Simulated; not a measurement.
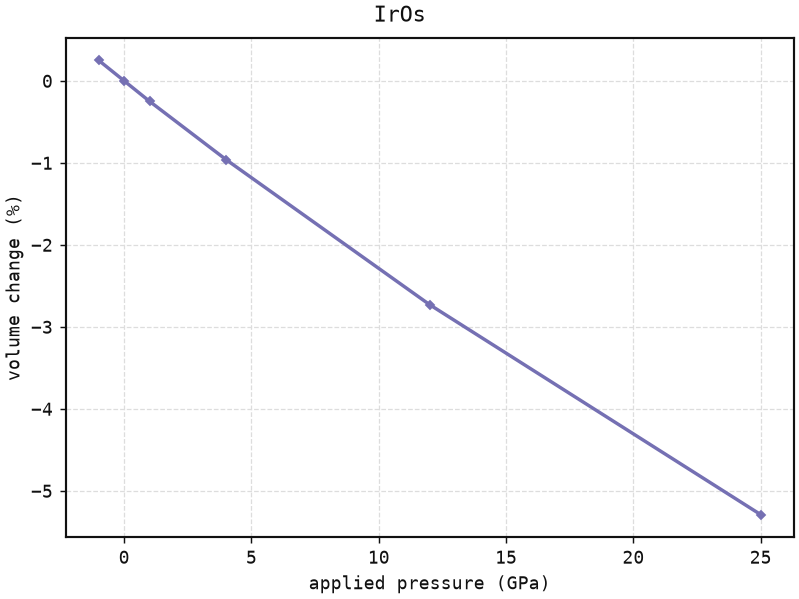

The plot gives the computed volume change against applied pressure for IrOs, space group P-6m2 (No. 187).

Structure:
```yaml
crystal:
  lattice:
    - [2.73470, 0.00000, 0.00000]
    - [-1.36740, 2.36830, 0.00000]
    - [0.00000, 0.00000, 4.35570]
  atoms:
    - { symbol: Os, position: [0.33333, 0.66667, 0.00000] }
    - { symbol: Ir, position: [0.66667, 0.33333, 0.50000] }
```

Computed with an electronic-structure code: volume, enthalpy and cell of a crystal along a series of hydrostatic pressures at zero temperature, keeping its symmetry; changes are against the given cell; the k mesh follows the cell and the gap; plane waves with PAW datasets, Γ-centred k mesh; energies extrapolated to zero smearing. Level: r2SCAN, no spin polarisation.

- wave cutoff: 500 eV
- occupations: Gaussian
- k mesh at zero pressure: 18×18×10
- smearing width at zero pressure: 0.1 eV

From this curve and the settings, what does the calculation give for the change of a, change of c and enthalpy change at the same points?

The change of a falls from 0.09 % at applied pressure −1 GPa to −1.87 % at 25 GPa. The change of c falls from 0.08 % at applied pressure −1 GPa to −1.65 % at 25 GPa. The enthalpy change rises from −0.09 eV/atom at applied pressure −1 GPa to 2.14 eV/atom at 25 GPa.

| applied pressure (GPa) | change of a (%) | change of c (%) | enthalpy change (eV/atom) |
| --- | --- | --- | --- |
| −1 | 0.09 | 0.08 | −0.09 |
| 0 | 0.00 | 0.00 | 0.00 |
| 1 | −0.09 | −0.07 | 0.09 |
| 4 | −0.34 | −0.29 | 0.35 |
| 12 | −0.96 | −0.84 | 1.04 |
| 25 | −1.87 | −1.65 | 2.14 |

Timing: 6 timed runs behind this (inputs of 2 atoms) needed 78 s to 2.2 min of wall time each (median 1.8 min), on one thread (processor not recorded). For example: r2SCAN cell relaxation, 2.2 min. The program was a development build.
